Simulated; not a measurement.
## Run report: Ti8Al8O, nudged elastic band (part 2 of 2)

Continued. System: Ti8Al8O (defect cell, 17 atoms in the cell). Method: DFT PBE, scalar-relativistic, plane waves, PAW, no spin polarisation; cutoff 420 eV, 4×4×4 k-mesh, Gaussian smearing of 0.1 eV. The structure derives from a Materials Project entry. It belongs to a series of runs on one base structure; here: climbing-image band for the jump of O by 1.56 A.

Geometry of the input (Å; fractional positions):
```
5.6433  0.0000  4.0783
0.0000  -5.6433  -4.0783
0.0000  5.6433  -4.0783
Ti 0.2537  0.4936  0.2537
Ti 0.2514  0.2676  0.5176
Ti 0.2583  0.7423  -0.0077
Ti 0.2537  0.0037  0.7436
Ti 0.7463  0.2399  -0.0000
Ti 0.7417  0.4839  0.7339
Ti 0.7486  0.0163  0.2663
Ti 0.7463  0.7500  0.4899
Al 0.5040  0.7529  0.7500
Al 0.5040  0.5000  0.0029
Al 0.4960  -0.0040  0.4989
Al 0.4960  0.2489  0.2460
Al 0.0000  0.5014  0.5042
Al 0.0000  0.7371  0.2704
Al -0.0000  0.2542  0.7513
Al -0.0000  0.0204  -0.0130
O  0.0000  0.7792  0.0292
```

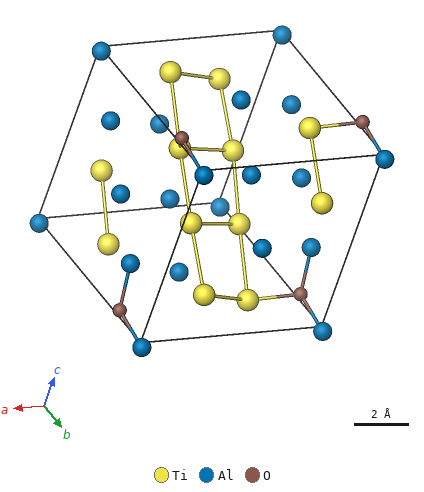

*The structure as given in the input (ball-and-stick view of the cell of the calculation, seen at an oblique angle). An atom can appear more than once, as a periodic image.*

**Output, continued**
```
--- Forces (eV/Å), atoms counted from 1 ---
  atom   1  Ti    -0.00178819     0.00016751    -0.00062787
  atom   2  Ti    -0.00102920    -0.00000146     0.00527478
  atom   3  Ti     0.00270331     0.00000044     0.00025024
  atom   4  Ti    -0.00179189    -0.00017231    -0.00060373
  atom   5  Ti     0.00186706     0.00022896     0.00100052
  atom   6  Ti    -0.00313593    -0.00000100    -0.00103079
  atom   7  Ti     0.00124316     0.00000405     0.00386111
  atom   8  Ti     0.00186433    -0.00022440     0.00098736
  atom   9  Al     0.00140034     0.00031395    -0.00049087
  atom  10  Al     0.00140972    -0.00031857    -0.00049307
  atom  11  Al    -0.00132664    -0.00020313    -0.00059692
  atom  12  Al    -0.00133242     0.00020387    -0.00059906
  atom  13  Al     0.00000351     0.00036810     0.00053438
  atom  14  Al    -0.00006528    -0.00446747    -0.00301891
  atom  15  Al     0.00000394    -0.00036573     0.00053509
  atom  16  Al    -0.00005684     0.00446301    -0.00301714
  atom  17  O      0.00003104     0.00000417    -0.00198461
  max |Σ_I F_I| component: 1.95e-5 eV/Å
--- Band table (eV; the first three rows and the last of 32) ---
  k-point 0: bands = ["-45.4918", "-45.4649", "-45.3503", "-45.3218", "-45.1346", "-45.1314", "-45.0932", "-45.0902", "-22.0215", "-21.8947", "-21.8460", "-21.8256", "-21.7925", "-21.7669", "-21.7520", "-21.7083", "-21.6299", "-21.5955", "-21.5586", "-21.5460", "-21.5309", "-21.5257", "-21.5150", "-21.5099", "-21.5037", "-21.3851", "-21.3690", "-21.3300", "-21.2220", "-21.1988", "-21.1915", "-21.1847", "-9.4536", "2.7679", "2.7729", "4.2327", "4.3452", "4.8711", "4.9795", "6.0966", "6.3255", "6.6847", "7.3458", "7.9109", "7.9387", "8.3764", "8.5890", "8.9844", "9.1000", "9.2667", "9.3759", "9.5139", "9.7336", "9.8618", "10.0388", "10.1037", "10.3788", "10.6400", "10.9296", "11.0158", "11.1196", "11.2675", "11.3112", "11.5026", "11.7660", "11.8598", "11.9380", "11.9561", "12.1157", "12.3121", "12.3461", "12.3586", "12.5423", "12.5907", "13.0551", "13.2058", "13.2747", "13.2776", "13.3428", "13.4210"]
  k-point 1: bands = ["-45.4917", "-45.4648", "-45.3506", "-45.3216", "-45.1404", "-45.1226", "-45.0997", "-45.0866", "-22.0255", "-21.8919", "-21.8546", "-21.8111", "-21.7740", "-21.7723", "-21.7518", "-21.6874", "-21.6558", "-21.6114", "-21.5777", "-21.5582", "-21.5481", "-21.5401", "-21.5179", "-21.5040", "-21.4523", "-21.3704", "-21.3501", "-21.3039", "-21.2656", "-21.2271", "-21.2111", "-21.1415", "-9.4532", "2.6195", "3.3697", "3.8522", "4.2089", "4.6114", "5.0309", "5.7574", "6.4639", "7.0306", "7.5689", "7.9133", "8.3334", "8.4341", "8.6384", "8.7889", "8.9250", "9.1366", "9.2968", "9.5230", "9.5945", "9.7334", "9.9393", "10.1322", "10.3624", "10.7042", "10.8487", "11.0378", "11.1002", "11.2256", "11.3728", "11.5151", "11.5937", "11.7257", "11.8510", "12.1617", "12.3356", "12.4313", "12.6319", "12.7499", "12.8026", "12.8336", "12.9077", "12.9444", "13.0225", "13.1056", "13.3476", "13.4287"]
  k-point 2: bands = ["-45.4921", "-45.4645", "-45.3507", "-45.3216", "-45.1415", "-45.1154", "-45.1091", "-45.0834", "-22.0312", "-21.8899", "-21.8566", "-21.7970", "-21.7864", "-21.7648", "-21.7359", "-21.6707", "-21.6528", "-21.6392", "-21.6014", "-21.5823", "-21.5524", "-21.5374", "-21.5327", "-21.4967", "-21.3846", "-21.3575", "-21.3424", "-21.3077", "-21.2861", "-21.2487", "-21.2264", "-21.1231", "-9.4541", "2.4786", "3.2166", "4.1533", "4.2706", "4.7784", "5.1340", "5.9747", "6.4406", "6.6349", "7.6407", "7.7234", "7.9882", "8.1309", "8.3657", "8.9930", "9.1882", "9.1906", "9.4664", "9.5071", "9.6394", "9.8154", "10.0685", "10.2046", "10.5634", "10.7691", "10.8789", "10.9590", "11.0228", "11.2918", "11.3355", "11.3802", "11.5836", "11.5883", "12.0281", "12.1014", "12.2728", "12.3057", "12.4191", "12.4902", "12.6838", "12.8430", "13.0239", "13.1857", "13.2944", "13.3031", "13.3330", "13.3806"]
  k-point 31: bands = ["-45.4918", "-45.4649", "-45.3503", "-45.3218", "-45.1346", "-45.1314", "-45.0932", "-45.0902", "-22.0215", "-21.8947", "-21.8460", "-21.8256", "-21.7925", "-21.7669", "-21.7520", "-21.7083", "-21.6299", "-21.5955", "-21.5586", "-21.5460", "-21.5309", "-21.5257", "-21.5150", "-21.5099", "-21.5037", "-21.3851", "-21.3690", "-21.3300", "-21.2220", "-21.1988", "-21.1915", "-21.1847", "-9.4536", "2.7679", "2.7729", "4.2327", "4.3451", "4.8711", "4.9795", "6.0966", "6.3255", "6.6847", "7.3458", "7.9109", "7.9387", "8.3764", "8.5890", "8.9844", "9.1000", "9.2667", "9.3759", "9.5139", "9.7337", "9.8618", "10.0388", "10.1037", "10.3788", "10.6400", "10.9296", "11.0157", "11.1197", "11.2675", "11.3112", "11.5025", "11.7659", "11.8598", "11.9379", "11.9561", "12.1158", "12.3121", "12.3460", "12.3586", "12.5422", "12.5907", "13.0550", "13.2058", "13.2748", "13.2776", "13.3428", "13.4210"]
this run last wrote the band of iteration 8 to [file]
--- NEB band (7 images, 8 band iterations, 288 SCF iterations) ---
  forward barrier  = 0.097379 eV
  backward barrier = 0.097379 eV
  lagrangian_above_aufbau_ev (what the smearing adds, to first order; not taken off the barriers): saddle image -0.029217 eV, end points -0.028518 and -0.028518 eV
  climbing image's point = of an order that was not read
  energies are F+E_penalty+E_count in eV, relative to image 0
  image     s (Å)  Δ vs image 0  max|band force component| (eV/Å)
      0    0.0000      0.000000                                 —
      1    0.4106      0.085253                          2.457e-3
      2    0.8212      0.067555                          9.599e-3
      3    1.2316      0.044748                          1.135e-2
  *   4    1.6418      0.097379                          5.454e-3
      5    1.9166      0.052363                          1.736e-3
      6    2.1914     -0.000000                                 —
  climbing-image geometry (image 4):
  cell:  # Å, volume = 259.7585 Å³
    - [5.6432814777, 0.0, 4.0782742132]
    - [0.0, -5.6432814777, -4.0782742132]
    - [0.0, 5.6432814777, -4.0782742132]
  atoms:
    - { symbol: Ti, position: [0.2523991017829949, 0.5048289300941284, 0.2488975993859823] }
    - { symbol: Ti, position: [0.2527862817262955, 0.23995401522514587, 0.48995118929884784] }
    - { symbol: Ti, position: [0.24975168539755319, 0.7548781469571217, 0.0048751006895982885] }
    - { symbol: Ti, position: [0.252399120742921, -0.0010965874004070786, 0.7548284677153548] }
    - { symbol: Ti, position: [0.747584770963095, 0.25243648567570737, -0.003493330730460459] }
    - { symbol: Ti, position: [0.7502390459539636, 0.5051078419769552, 0.7551046127671543] }
    - { symbol: Ti, position: [0.74719773214112, -0.012853122926910265, 0.23714335796180136] }
    - { symbol: Ti, position: [0.747584786668649, 0.7465076146201765, 0.5024310939462681] }
    - { symbol: Al, position: [0.4915945194272219, 0.7455929554544538, 0.7429227867809091] }
    - { symbol: Al, position: [0.491594698768081, 0.4929266018284261, -0.004410644535122035] }
    - { symbol: Al, position: [0.5083897689377679, 0.0013254497721658651, 0.5039880556896205] }
    - { symbol: Al, position: [0.508389721312315, 0.2539905967310396, 0.2513229110187732] }
    - { symbol: Al, position: [-6.9482916907955e-6, 0.4880629764802062, 0.5048040428285808] }
    - { symbol: Al, position: [-4.123632283327313e-6, 0.7209453732886197, 0.27595946578265285] }
    - { symbol: Al, position: [-7.742765125071863e-6, 0.2548068371921176, 0.7380593949610197] }
    - { symbol: Al, position: [-7.598877467197378e-6, 0.02596082744444407, -0.029059430049530294] }
    - { symbol: O, position: [-2.941155411419176e-6, 0.9307456269866099, 0.18074251892188326] }
```

**The last band as extended XYZ (Å, eV, eV/Å)**
```
17
Lattice="5.6433 0.0000 4.0783 0.0000 -5.6433 -4.0783 0.0000 5.6433 -4.0783" Properties=species:S:1:pos:R:3:forces:R:3 image=0 energy=-24871.31515
Ti    1.4318   -1.3540   -2.0128   -0.0007  -0.0009  -0.0005
Ti    1.4185    1.4108   -2.1772    0.0004   0.0000  -0.0017
Ti    1.4579   -4.2325   -1.9422    0.0016  -0.0001   0.0009
Ti    1.4318    4.1756   -2.0132   -0.0002   0.0009   0.0004
Ti    4.2113   -1.3540    2.0651    0.0005  -0.0008   0.0007
Ti    4.1854    1.4107   -1.9421   -0.0023   0.0001   0.0004
Ti    4.2247    1.4108    1.9008    0.0002   0.0001  -0.0004
Ti    4.2113   -1.4677   -2.0130    0.0004   0.0010   0.0004
Al    2.8441   -0.0162   -4.0740   -0.0003  -0.0006   0.0012
Al    2.8441   -2.8056    0.0043   -0.0001   0.0006   0.0010
Al    2.7991    2.8379    0.0043    0.0006   0.0005   0.0007
Al    2.7991   -0.0162    0.0043    0.0005  -0.0006   0.0008
Al    0.0001    0.0163   -4.1011   -0.0002  -0.0008  -0.0009
Al    0.0000   -2.6334   -4.1089    0.0000  -0.0013  -0.0013
Al    0.0000    2.8053   -4.1011   -0.0003   0.0009  -0.0009
Al   -0.0002   -0.1882   -0.0306    0.0001   0.0011  -0.0018
O     0.0000   -4.2324   -3.2972   -0.0002  -0.0001   0.0009
17
Lattice="5.6433 0.0000 4.0783 0.0000 -5.6433 -4.0783 0.0000 5.6433 -4.0783" Properties=species:S:1:pos:R:3:forces:R:3 image=1 energy=-24871.22989
Ti    1.4253   -1.3709   -2.0210    0.0011   0.0082   0.0003
Ti    1.4144    1.4108   -2.0417    0.0069   0.0000  -0.0695
Ti    1.4326   -4.2325   -2.0792    0.0135   0.0000   0.0438
Ti    1.4253    4.1925   -2.0210    0.0011  -0.0082   0.0003
Ti    4.2178   -1.3709    2.0575   -0.0008   0.0082  -0.0032
Ti    4.2106    1.4108   -2.0794   -0.0130   0.0000   0.0470
Ti    4.2288    1.4108    2.0364   -0.0077   0.0000  -0.0668
Ti    4.2178   -1.4507   -2.0207   -0.0008  -0.0082  -0.0032
Al    2.7898   -0.0161   -4.0800    0.0183  -0.0011  -0.0076
Al    2.7898   -2.8056   -0.0017    0.0182   0.0011  -0.0076
Al    2.8534    2.8377   -0.0017   -0.0183   0.0013  -0.0072
Al    2.8534   -0.0161   -0.0017   -0.0183  -0.0013  -0.0072
Al    0.0000    0.0800   -4.0988    0.0000  -0.0161  -0.0075
Al    0.0000   -2.5354   -4.0844   -0.0002  -0.0312  -0.0101
Al    0.0000    2.7416   -4.0988    0.0000   0.0161  -0.0075
Al    0.0000   -0.2863   -0.0062   -0.0002   0.0312  -0.0101
O     0.0000   -4.2325   -3.5299    0.0002   0.0000   0.1165
17
Lattice="5.6433 0.0000 4.0783 0.0000 -5.6433 -4.0783 0.0000 5.6433 -4.0783" Properties=species:S:1:pos:R:3:forces:R:3 image=2 energy=-24871.24759
Ti    1.4224   -1.3922   -2.0302   -0.0006  -0.0104   0.0043
Ti    1.3966    1.4108   -1.8985   -0.0085   0.0000   0.0651
Ti    1.4072   -4.2325   -2.1926   -0.0046   0.0000  -0.0406
Ti    1.4224    4.2139   -2.0302   -0.0006   0.0105   0.0043
Ti    4.2207   -1.3923    2.0484    0.0008  -0.0109  -0.0001
Ti    4.2359    1.4108   -2.1929    0.0056   0.0000  -0.0366
Ti    4.2467    1.4108    2.1794    0.0072   0.0000   0.0686
Ti    4.2207   -1.4294   -2.0299    0.0008   0.0108   0.0000
Al    2.7491   -0.0125   -4.0797   -0.0179   0.0038   0.0027
Al    2.7491   -2.8091   -0.0014   -0.0179  -0.0038   0.0027
Al    2.8941    2.8341   -0.0013    0.0178  -0.0037   0.0029
Al    2.8941   -0.0125   -0.0013    0.0178   0.0037   0.0029
Al    0.0000    0.1146   -4.0920    0.0000   0.0187   0.0121
Al    0.0000   -2.4721   -4.0773   -0.0001   0.0173   0.0106
Al    0.0000    2.7070   -4.0920    0.0000  -0.0187   0.0121
Al    0.0000   -0.3496    0.0009   -0.0001  -0.0173   0.0106
O     0.0000   -4.2325   -3.8194    0.0003   0.0000  -0.1216
17
Lattice="5.6433 0.0000 4.0783 0.0000 -5.6433 -4.0783 0.0000 5.6433 -4.0783" Properties=species:S:1:pos:R:3:forces:R:3 image=3 energy=-24871.27040
Ti    1.4217   -1.4218   -2.0364    0.0015   0.0085   0.0004
Ti    1.3992    1.4108   -1.8477   -0.0152   0.0000   0.0114
Ti    1.3884   -4.2325   -2.2110   -0.0055   0.0000  -0.0328
Ti    1.4217    4.2434   -2.0364    0.0015  -0.0085   0.0004
Ti    4.2215   -1.4218    2.0418   -0.0015   0.0086   0.0009
Ti    4.2549    1.4108   -2.2109    0.0053   0.0000  -0.0333
Ti    4.2440    1.4108    2.2306    0.0154   0.0000   0.0110
Ti    4.2215   -1.3999   -2.0365   -0.0015  -0.0086   0.0009
Al    2.7370   -0.0116   -4.0684   -0.0055   0.0060  -0.0106
Al    2.7370   -2.8101    0.0098   -0.0055  -0.0060  -0.0106
Al    2.9062    2.8332    0.0098    0.0055  -0.0060  -0.0107
Al    2.9062   -0.0116    0.0098    0.0054   0.0060  -0.0107
Al    0.0000    0.1225   -4.0604    0.0000   0.0082  -0.0120
Al    0.0000   -2.4575   -4.0717    0.0000   0.0014  -0.0126
Al    0.0000    2.6991   -4.0604    0.0000  -0.0082  -0.0120
Al    0.0000   -0.3642    0.0066    0.0000  -0.0015  -0.0126
O     0.0000   -4.2325   -4.2167    0.0000   0.0000   0.1330
17
Lattice="5.6433 0.0000 4.0783 0.0000 -5.6433 -4.0783 0.0000 5.6433 -4.0783" Properties=species:S:1:pos:R:3:forces:R:3 image=4 energy=-24871.21777
Ti    1.4244   -1.4443   -2.0446   -0.0018   0.0002  -0.0006
Ti    1.4265    1.4108   -1.9458   -0.0010   0.0000   0.0053
Ti    1.4094   -4.2325   -2.0799    0.0027   0.0000   0.0003
Ti    1.4244    4.2659   -2.0446   -0.0018  -0.0002  -0.0006
Ti    4.2188   -1.4443    2.0336    0.0019   0.0002   0.0010
Ti    4.2338    1.4108   -2.0798   -0.0031   0.0000  -0.0010
Ti    4.2166    1.4108    2.1326    0.0012   0.0000   0.0039
Ti    4.2188   -1.3774   -2.0447    0.0019  -0.0002   0.0010
Al    2.7742   -0.0151   -4.0657    0.0014   0.0003  -0.0005
Al    2.7742   -2.8066    0.0126    0.0014  -0.0003  -0.0005
Al    2.8690    2.8367    0.0125   -0.0013  -0.0002  -0.0006
Al    2.8690   -0.0151    0.0125   -0.0013   0.0002  -0.0006
Al    0.0000    0.0945   -4.0492    0.0000   0.0004   0.0005
Al    0.0000   -2.5112   -4.0657   -0.0001  -0.0045  -0.0030
Al    0.0000    2.7271   -4.0492    0.0000  -0.0004   0.0005
Al    0.0000   -0.3105    0.0126   -0.0001   0.0045  -0.0030
O     0.0000   -4.2325   -4.5330    0.0000   0.0000  -0.0020
17
Lattice="5.6433 0.0000 4.0783 0.0000 -5.6433 -4.0783 0.0000 5.6433 -4.0783" Properties=species:S:1:pos:R:3:forces:R:3 image=5 energy=-24871.26278
Ti    1.4269   -1.4571   -2.0560    0.0020  -0.0127   0.0011
Ti    1.4402    1.4108   -2.0394    0.0151   0.0000  -0.0799
Ti    1.4171   -4.2325   -1.9824    0.0080   0.0000   0.1146
Ti    1.4269    4.2787   -2.0560    0.0020   0.0127   0.0011
Ti    4.2163   -1.4571    2.0220   -0.0018  -0.0127   0.0042
Ti    4.2262    1.4108   -1.9822   -0.0086   0.0000   0.1121
Ti    4.2030    1.4108    2.0390   -0.0147   0.0000  -0.0826
Ti    4.2163   -1.3646   -2.0562   -0.0018   0.0127   0.0042
Al    2.8058   -0.0163   -4.0733    0.0323  -0.0012   0.0074
Al    2.8058   -2.8054    0.0049    0.0323   0.0012   0.0074
Al    2.8374    2.8379    0.0050   -0.0323   0.0014   0.0070
Al    2.8374   -0.0163    0.0050   -0.0323  -0.0014   0.0070
Al    0.0000    0.0631   -4.0519    0.0000  -0.0323   0.0110
Al    0.0000   -2.5633   -4.0627   -0.0001  -0.0521   0.0168
Al    0.0000    2.7585   -4.0519    0.0000   0.0323   0.0110
Al    0.0000   -0.2584    0.0156   -0.0001   0.0520   0.0168
O     0.0000   -4.2325   -4.7030    0.0001   0.0000  -0.1590
17
Lattice="5.6433 0.0000 4.0783 0.0000 -5.6433 -4.0783 0.0000 5.6433 -4.0783" Properties=species:S:1:pos:R:3:forces:R:3 image=6 energy=-24871.31515
Ti    1.4318   -1.4676   -2.0651   -0.0002   0.0009  -0.0004
Ti    1.4579    1.4108   -2.1361    0.0016  -0.0001  -0.0009
Ti    1.4185   -4.2325   -1.9010    0.0004  -0.0001   0.0017
Ti    1.4318    4.2893   -2.0655   -0.0007  -0.0009   0.0005
Ti    4.2113   -1.4677    2.0130    0.0004   0.0010  -0.0004
Ti    4.2247    1.4108   -1.9008    0.0002   0.0001   0.0004
Ti    4.1854    1.4107    1.9421   -0.0023   0.0001  -0.0004
Ti    4.2113   -1.3540   -2.0651    0.0005  -0.0008  -0.0007
Al    2.8441   -0.0162   -4.0826   -0.0003  -0.0006  -0.0012
Al    2.8441   -2.8056   -0.0043   -0.0001   0.0006  -0.0010
Al    2.7991    2.8379   -0.0043    0.0006   0.0005  -0.0007
Al    2.7991   -0.0162   -0.0043    0.0005  -0.0006  -0.0008
Al    0.0001    0.0163   -4.0554   -0.0002  -0.0008   0.0009
Al    0.0000   -2.6334   -4.0476    0.0000  -0.0013   0.0013
Al    0.0000    2.8053   -4.0554   -0.0003   0.0009   0.0009
Al   -0.0002   -0.1882    0.0306    0.0001   0.0011   0.0018
O     0.0000   -4.2324   -4.8594   -0.0002  -0.0001  -0.0009
```

**Key numbers**

| quantity | value |
| --- | --- |
| outcome | converged |
| highest image above the start | 0.097 eV |
| highest image above the end | 0.097 eV |
| electrons treated | 126 |
| hardware | 4 threads of Intel Xeon @ 2.50GHz (Skylake/Cascade Lake), 189 GiB of memory available, shared host |
| wall time | 26 min (CPU time 68 min) |
| peak memory | 3 GiB |

The order of the saddle point was not checked.
